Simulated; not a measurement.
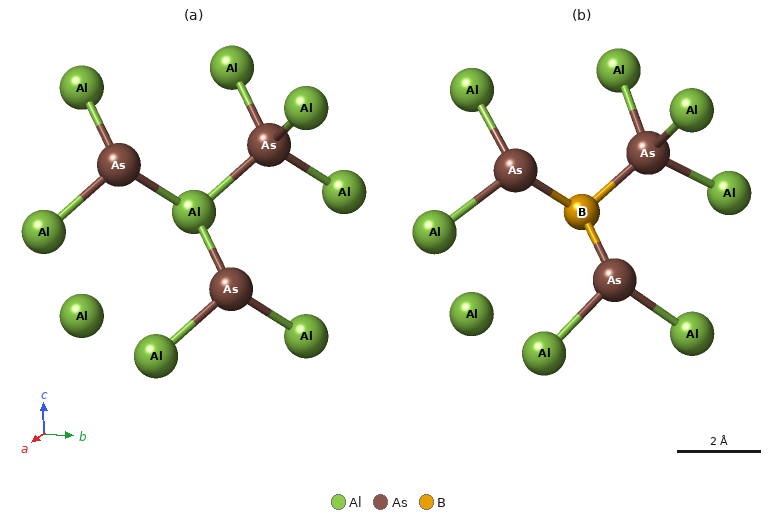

Left: perfect AlAs. Right: the same region with one point defect, after relaxing the atoms in a supercell of 32 sites. The picture is a ball-and-stick view of the atoms within 4.6 Å of one point, in a slice 4.2 Å thick across the line of sight, seen slightly off an axis.

Method: DFT PBE, scalar-relativistic, plane waves, PAW. Set-up: plane-wave cutoff 420 eV; k-point mesh 2 × 2 × 2; occupations gaussian; smearing width 0.01 eV; mesh shifted by (0.5, 0.5, 0.5); collinear spin. The cell is small and the k-mesh coarse, so the numbers are rough. A uniform background neutralises the charged cell. The axes drawn are those of the host's conventional cell.

Question: What kind of defect was made?

Answer: An aluminium atom is replaced by boron.

The charge state of the cell is −1.

Question: How does the lattice respond?

Answer: In the host the Al atom has 4 As at 2.48 Å; the B atom ends with 4 As at 2.19 Å. Of the host's atoms, an arsenic atom moves furthest from its site, by 0.29 Å.

Wall-clock times with 32 atoms in the input, where recorded: PBE single point, 13 s on 4 threads of Arm Neoverse V1; PBE relaxation, 3.9 min on 4 threads of Arm Neoverse V2. This isn't a like-for-like benchmark. The machines were shared, and the program was a development build.
